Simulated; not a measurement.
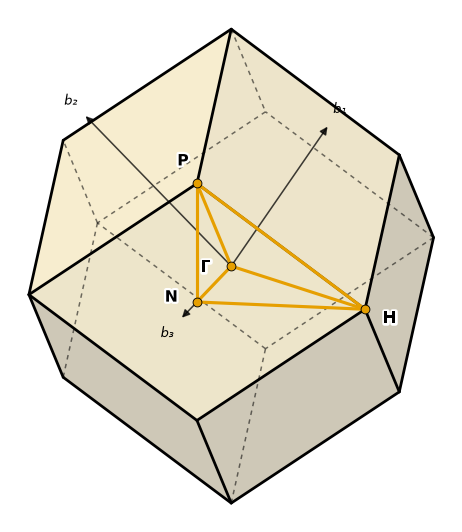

The first Brillouin zone and its special points. Crystal: K3SbS4, the input geometry of an electronic-structure calculation (not necessarily at equilibrium). All values are computed from the atomic coordinates in the standard setting (tolerance 0.002 Å).

Space group I-43m (No. 217); a = 7.756 Å, b = 7.756 Å, c = 7.756 Å, α = 90.00°, β = 90.00°, γ = 90.00°.

Labels and path follow the convention of Hinuma et al. (2017), as computed by seekpath; the arrows show the directions of the reciprocal primitive vectors b₁, b₂, b₃, in which coordinates are given; lengths include the factor 2π.

> List the special points with their coordinates and distances from Γ.

```
point   k₁    k₂   k₃  length of k (1/Å)
    Γ    0     0    0              0.000
    H  1/2  −1/2  1/2              0.810
    P  1/4   1/4  1/4              0.702
    N    0     0  1/2              0.573
```

> What is the zone's volume?

(2π)³ over the primitive cell's volume of 233.28 Å³: 1.06 Å⁻³.

Run time: the PBEsol single point behind this (16 atoms in its input) needed 5.3 s (wall time) on 4 threads (processor not recorded). Launch command: `dft run input.yaml --threads 4 --pin off --max-ram 5120MiB --backend cpu --events-out ev --progress --plain --runs-dir out`. The program was a development build.
